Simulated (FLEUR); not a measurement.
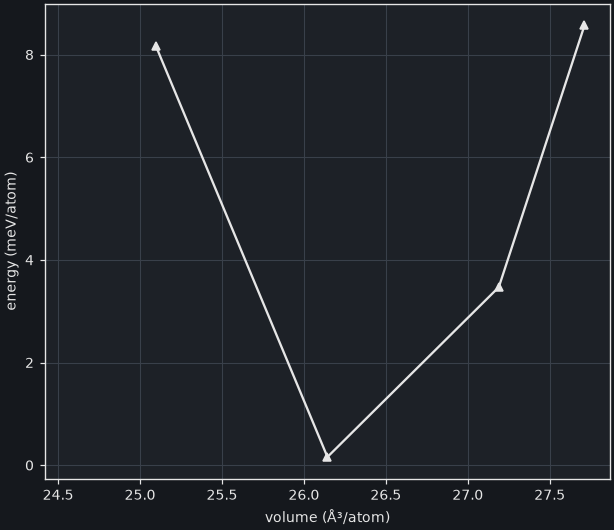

Plotted: energy against volume for In, space group I4/mmm (No. 139).

Structure:
```xyz
1
Lattice="-1.6255 1.6255 2.4737 1.6255 -1.6255 2.4737 1.6255 1.6255 -2.4737" Properties=species:S:1:pos:R:3 pbc="T T T"
In    0.0000    0.0000    0.0000
```

How it was computed, with FLEUR MaX-R8.1 (later development tree): all-electron LAPW DFT, no spin polarisation; energies at scaled volumes of the given cell, shape and fractions fixed, counted from the fit's minimum, third-order Birch-Murnaghan fit. Level: r2SCAN.

- k mesh: 11×11×11
- occupations: Fermi–Dirac
- smearing width: 0.05 eV
- potentials: all electron
- program settings: basis FLAPW, kmax 4.1 1/bohr

The point at volume 24.57 Å³/atom is left out of the plot. What does the calculation give there?

```tsv
volume (Å³/atom)	energy (meV/atom)
24.57	17.33
```

Keep in mind: the atomic fractions, and in a volume scan the shape, are frozen while scaling, which makes layered, chain and framework solids too stiff.
